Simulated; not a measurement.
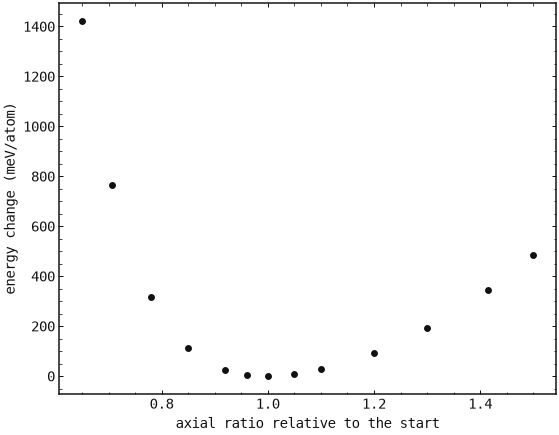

The plot gives the computed energy change against relative axial ratio for MgO, space group Fm-3m (No. 225).

Structure:
```xyz
2
Lattice="0.0000 2.1351 2.1351 2.1351 0.0000 2.1351 2.1351 2.1351 0.0000" Properties=species:S:1:pos:R:3 pbc="T T T"
Mg    0.0000    0.0000    0.0000
O     2.1351    2.1351    2.1351
```

Computed with an electronic-structure code: deformation of a crystal at fixed volume, lengths along the axis scaled against those across it, fractional coordinates fixed, by plane-wave density functional theory with PAW datasets, free energies less that of the undisturbed cell, pressure positive in compression; scalar-relativistic. Level: r2SCAN, no spin polarisation.

```json
{"setting": "wave cutoff", "value": "500 eV"}
{"setting": "k mesh", "value": "10×10×10"}
{"setting": "occupations", "value": "Gaussian"}
{"setting": "smearing width", "value": "0.05 eV"}
{"setting": "k shift", "value": "(0, 0, 0) (mesh steps)"}
{"setting": "start", "value": "as given"}
{"setting": "path", "value": "tetragonal"}
{"setting": "axis direction", "value": "(0, 0, 1) (Cartesian unit vector)"}
```

From this curve and the settings, what does the calculation give for the pressure and gap on the k mesh at the same points?

The pressure goes from 71.9 GPa at relative axial ratio 0.650 to 34.6 GPa at 1.500, not monotonically, with a low of −7.1 GPa at 1.000, and changes sign near 0.87 and 1.17. The gap on the k mesh stays open and runs from 4.169 eV at relative axial ratio 0.650 to 4.291 eV at 1.500, with its largest value, 5.222 eV, at 1.000.

```csv
axial ratio relative to the start,pressure (GPa),gap on the k mesh (eV)
0.650,71.9,4.169
0.707,40.3,4.420
0.780,15.2,4.715
0.850,1.8,4.948
0.920,-4.9,5.116
0.960,-6.6,5.181
1.000,-7.1,5.222
1.050,-6.4,5.146
1.100,-4.5,5.073
1.200,2.0,4.955
1.300,11.0,4.889
1.414,23.8,4.570
1.500,34.6,4.291
```

Limits of the calculation: reference crystal is not relaxed.

Cost: 13 of the runs behind this (r2SCAN single point; inputs of 2 atoms) took 4.6 to 9.7 s of wall time each (median 7.1 s), on one thread of Intel Xeon at 2.5 GHz (Skylake/Cascade Lake). Launch command: `dft run input.yaml --threads 1 --pin off --max-ram 2560MiB --backend cpu --events-out ev --progress --plain --runs-dir out`. The hosts were shared with other jobs. The program was a development build.
